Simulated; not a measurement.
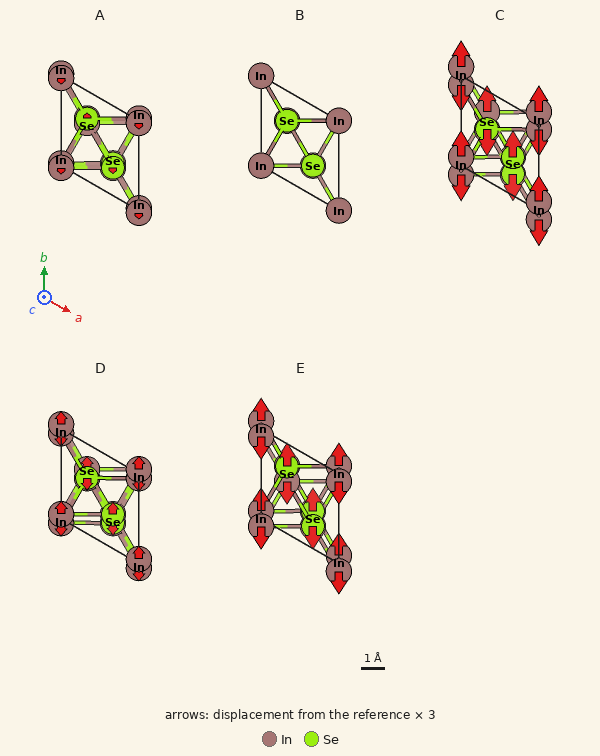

Solid InSe (R3m): a normal mode at the zone centre (one arbitrary combination within a set of 2 degenerate modes) is frozen in with the cell fixed, the amplitude being the largest displacement of an atom. Style: ball-and-stick. Shown: the conventional cell (3 times the calculation's cell), along the c axis. Red arrows: displacements from the reference. Lengths and directions refer to the drawn axes.

These are results of an electronic-structure code, DFT PBEsol, scalar-relativistic, plane waves, PAW, not measurements. Settings: plane-wave cutoff 420 eV; k-point mesh 12 × 12 × 12; occupations gaussian; smearing width 0.03 eV; no spin polarisation. Energies (free energies at the smearing named) are counted from the relaxed crystal.

> Order these geometries by energy, lowest first.

Lowest first: B (the amplitude 0.00 Å, 0.0 meV/cell), A (the amplitude 0.10 Å, 9.6 meV/cell), D (the amplitude −0.20 Å, 39.5 meV/cell), E (the amplitude 0.35 Å, 127.2 meV/cell), C (the amplitude −0.40 Å, 169.1 meV/cell). Over the whole scan: the harmonic wavenumber of the mode is 38 cm⁻¹, a stable vibration. The lowest computed point lies at the amplitude 0.00 Å (0.0 meV/cell). The end points stand at 169.1 meV/cell (−0.40 Å) and 169.1 meV/cell (0.40 Å). The well is symmetric. At the highest point the shortest interatomic distance is 2.62 Å, against 2.64 Å in the reference.

Limits of the set-up: without a dispersion correction the spacing of layers or molecules that only dispersion holds together is unreliable.

Timing: 7 of the runs behind this (PBEsol single point; inputs of 4 atoms) took 22 to 97 s of wall time each (median 69 s), on 2 threads of Intel Xeon 6975P-C (Granite Rapids). Launch command: `dft run input.yaml --threads 2 --pin off --max-ram 5120MiB --backend cpu --events-out ev --progress --plain --runs-dir out`. The hosts were shared, so the times are rough. The program was a development build.
